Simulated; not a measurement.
**Ti: a changed input and its effect**

System: Ti (P6₃/mmc, 2 atoms in the cell).
Method of the first run: DFT PBEsol, scalar-relativistic, plane waves, PAW, no spin polarisation.

The structure derives from an entry of the Crystallography Open Database. Text and figures count atoms from 1; the logs count them from 0 in places.

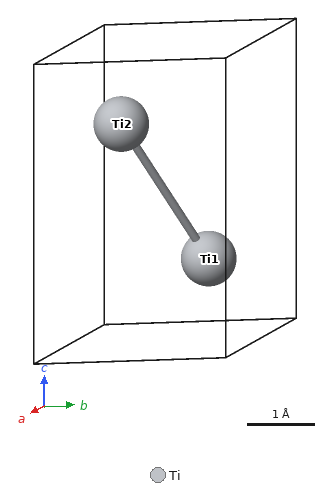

**Figure 1.** The structure (ball-and-stick view of the cell of the calculation, seen slightly off an axis; atoms are numbered from 1 in the order of the input). An atom can appear more than once, as a periodic image. Near neighbours in the periodic cell (some may lie outside the picture): Ti has 12 Ti at 2.84 to 2.90 Å.

### The input, the first run
```yaml
crystal:
  lattice:
    - [2.9004352003, 0.0, 0.0]
    - [-1.4502176001, 2.5118505655, 0.0]
    - [0.0, 0.0, 4.5909904468]
  atoms:
    - { symbol: Ti, position: [0.3333333333, 0.6666666667, 0.25] }
    - { symbol: Ti, position: [0.6666666667, 0.3333333333, 0.75] }
basis:
  ecutwfc: 420
kpoints:
  mp_grid: { grid: [24, 24, 14] }
hamiltonian:
  xc: pbesol
scf:
  occupations: { method: gaussian, width: 0.15 }
output:
  forces: true
  stress: true
  eigenvalues: true
  write_density: true
  write_potential: true
  elf: true
  volumetric_format: npy
```

Launched with:
```bash
dft run input.yaml --threads 2 --pin off --max-ram 5120MiB --backend cpu --events-out ev --progress --plain --runs-dir out
```

Hardware: 2 threads of AMD EPYC (Zen 5), 32 GiB of memory available, shared host.

### Output, shortened to warnings, some set-up lines, iterations and results (the first run)
```
Basis set: ecut = 420 eV, 627 PW (Γ), exchange–correlation on 40×40×64 points (8 copies of the dense FFT grid, shifted against one another)
Symmetry: 24 space group operations
k-points: 488 of 8064
Initial density: superposition of atomic densities (neutral atoms: chi_scale 0, normalization atom), corrected by the library's trained network
[...]
SCF iter   1: F=—  HF=-4947.810441 eV  |F-HF|=—  |Δ(HF+E_count)|=         —  Δρ=8.33e-3  dr2=1.76e-2  ethr=1.77e-3  ⟨swp⟩=3.3  Hψ=30237  notcnv=0
SCF iter   2: F=—  HF=-4947.805298 eV  |F-HF|=—  |Δ(HF+E_count)|=   5.14e-3  Δρ=3.73e-3  dr2=3.69e-3  ethr=7.34e-5  ⟨swp⟩=1.2  Hψ=12160  notcnv=0
SCF iter   3: F=—  HF=-4947.804258 eV  |F-HF|=—  |Δ(HF+E_count)|=   1.04e-3  Δρ=3.39e-4  dr2=1.18e-5  ethr=1.54e-5  ⟨swp⟩=3.0  Hψ=14357  notcnv=0
SCF iter   4: F=—  HF=-4947.804236 eV  |F-HF|=—  |Δ(HF+E_count)|=   2.22e-5  Δρ=3.88e-5  dr2=1.46e-7  ethr=4.93e-8  ⟨swp⟩=2.0  Hψ=12998  notcnv=0
SCF iter   5: F=-4947.804237 eV  HF=-4947.804237 eV  |F-HF|=4.71e-9  |Δ(HF+E_count)|=   2.65e-7  Δρ=5.76e-6  dr2=6.47e-9  ethr=6.07e-10  ⟨swp⟩=2.4  Hψ=11575  notcnv=0
SCF iter   6: F=-4947.804237 eV  HF=-4947.804237 eV  |F-HF|=2.85e-10  |Δ(HF+E_count)|=   2.66e-9  Δρ=1.21e-6  dr2=3.58e-10  ethr=2.69e-11  ⟨swp⟩=3.6  Hψ=36843  notcnv=0
SCF 1 converged in 6 iterations: F = -4947.804237 eV  dr2 = 3.58e-10
SCF converged after 6 iterations
Free energy (F): -4947.804237 eV
Harris-Foulkes:  -4947.804237 eV  (|F-HF|=2.85e-10)
Internal energy: -4947.781478 eV  (E = F + TS)
E sigma→0 (E₀):  -4947.792857 eV
Entropy (-TS):   -0.022758 eV (-11.379 meV/atom)
Fermi energy:    13.858147 eV
--- Per-component energies (eV) ---
  E_band       = -300.088378
  E_kinetic    = 546.127950
  E_local      = -1584.823474  (includes V_loc(G=0)·N_el)
  E_nonlocal   = 18.783544
  E_hartree    = 652.360556
  E_xc         = -193.881406
  E_vxc        = -243.649392  (∫ρ·V_xc dr)
  E_paw        = -2045.119375  (= ΣΔE_a)
  E_vpaw       = -341.247484  (= ΣTr[D̂ρ^β])
  E_aug_tail   = 0.000211  (compensation charges beyond the density's cutoff)
  E_ewald      = -2341.508253
  E_core_change = 0.278769  (= ΣΔE_core)
  E_smearing   = -0.022758  (= −TS)
  E_closure    = -0.000000  (closes the sum)
  Σ components = -4947.804237   (vs F -4947.804237, Δ=0.00e0)
--- Forces (eV/Å), atoms counted from 1 ---
  atom   1  Ti     0.00000000    -0.00000000     0.00000000
  atom   2  Ti    -0.00000000     0.00000000    -0.00000000
  max |Σ_I F_I| component: 1.11e-16 eV/Å
--- Stress (GPa, compression-positive) ---
        0.048026      -0.000000       0.000000
       -0.000000       0.048026       0.000000
        0.000000       0.000000      -0.003808
  P = ⅓ Tr σ = 0.0307 GPa (0.307 kbar)
```

For the second run the input was changed thus:
```diff
-  mp_grid: { grid: [24, 24, 14] }
+  mp_grid: { grid: [8, 8, 5] }
+  dispersion: d3bjatm
-  write_density: true
-  write_potential: true
-  elf: true
-  volumetric_format: npy
```

How does the second run compare with the first run?

The total energies belong to different models, so their difference says nothing on which is more stable or more accurate. The pressure goes from 0.03 to −4.84 GPa. The number of SCF iterations is the same. The irreducible k-points go from 488 to 30.

### Output, shortened to warnings, some set-up lines, iterations and results (the second run)
```
Basis set: ecut = 420 eV, 627 PW (Γ), exchange–correlation on 40×40×64 points (8 copies of the dense FFT grid, shifted against one another)
Symmetry: 24 space group operations
k-points: 30 of 320
Initial density: superposition of atomic densities (neutral atoms: chi_scale 0, normalization atom), corrected by the library's trained network
[...]
SCF iter   1: F=—  HF=-4948.939729 eV  |F-HF|=—  |Δ(HF+E_count)|=         —  Δρ=8.56e-3  dr2=1.88e-2  ethr=1.77e-3  ⟨swp⟩=3.4  Hψ=1871  notcnv=0
SCF iter   2: F=—  HF=-4948.934159 eV  |F-HF|=—  |Δ(HF+E_count)|=   5.57e-3  Δρ=3.80e-3  dr2=3.89e-3  ethr=7.85e-5  ⟨swp⟩=1.1  Hψ=733  notcnv=0
SCF iter   3: F=—  HF=-4948.933033 eV  |F-HF|=—  |Δ(HF+E_count)|=   1.13e-3  Δρ=3.49e-4  dr2=1.24e-5  ethr=1.62e-5  ⟨swp⟩=3.0  Hψ=865  notcnv=0
SCF iter   4: F=—  HF=-4948.933007 eV  |F-HF|=—  |Δ(HF+E_count)|=   2.60e-5  Δρ=4.09e-5  dr2=2.19e-7  ethr=5.18e-8  ⟨swp⟩=2.0  Hψ=793  notcnv=0
SCF iter   5: F=-4948.933008 eV  HF=-4948.933008 eV  |F-HF|=2.14e-8  |Δ(HF+E_count)|=   2.53e-7  Δρ=1.15e-5  dr2=2.64e-8  ethr=9.11e-10  ⟨swp⟩=2.9  Hψ=886  notcnv=0
SCF iter   6: F=-4948.933008 eV  HF=-4948.933008 eV  |F-HF|=1.40e-10  |Δ(HF+E_count)|=   1.16e-8  Δρ=1.03e-6  dr2=2.22e-10  ethr=1.10e-10  ⟨swp⟩=1.7  Hψ=1477  notcnv=0
SCF 1 converged in 6 iterations: F = -4948.933008 eV  dr2 = 2.22e-10
SCF converged after 6 iterations
Free energy (F): -4948.933008 eV
Harris-Foulkes:  -4948.933008 eV  (|F-HF|=1.40e-10)
Internal energy: -4948.912878 eV  (E = F + TS)
E sigma→0 (E₀):  -4948.922943 eV
Entropy (-TS):   -0.020129 eV (-10.065 meV/atom)
Fermi energy:    13.865343 eV
--- Per-component energies (eV) ---
  E_band       = -300.133970
  E_kinetic    = 546.112142
  E_local      = -1584.750509  (includes V_loc(G=0)·N_el)
  E_nonlocal   = 18.762950
  E_hartree    = 652.311267
  E_xc         = -193.883914
  E_vxc        = -243.652521  (∫ρ·V_xc dr)
  E_paw        = -2045.107427  (= ΣΔE_a)
  E_vpaw       = -341.228098  (= ΣTr[D̂ρ^β])
  E_aug_tail   = 0.000211  (compensation charges beyond the density's cutoff)
  E_ewald      = -2341.508253
  E_disp       = -1.128114  (pairwise vdW)
  E_core_change = 0.278769  (= ΣΔE_core)
  E_smearing   = -0.020129  (= −TS)
  E_closure    = 0.000000  (closes the sum)
  Σ components = -4948.933008   (vs F -4948.933008, Δ=0.00e0)
--- Forces (eV/Å), atoms counted from 1 ---
  atom   1  Ti     0.00000000    -0.00000000     0.00000000
  atom   2  Ti    -0.00000000     0.00000000    -0.00000000
  max |Σ_I F_I| component: 7.40e-17 eV/Å
--- Stress (GPa, compression-positive) ---
       -4.817365       0.000000       0.000000
        0.000000      -4.817365       0.000000
        0.000000       0.000000      -4.893812
  P = ⅓ Tr σ = -4.8428 GPa (-48.428 kbar)
```

### The two runs side by side

| quantity | the first run | the second run |
| --- | --- | --- |
| outcome | converged | converged |
| free energy per atom (eV) | −2473.9021 | −2474.4665 |
| energy per atom, smearing taken to zero (eV) | −2473.8964 | −2474.4615 |
| gap on the mesh (eV) | 0.00 | 0.00 |
| pressure (GPa) | 0.03 | −4.84 |
| largest force (eV/Å) | 0.000 | 0.000 |
| SCF iterations | 6 | 6 |
| irreducible k-points | 488 | 30 |
| plane waves at Γ | 627 | 627 |

For the second run: These settings are looser than, or depart from, a standard set-up, so the numbers are not reference values for this system.
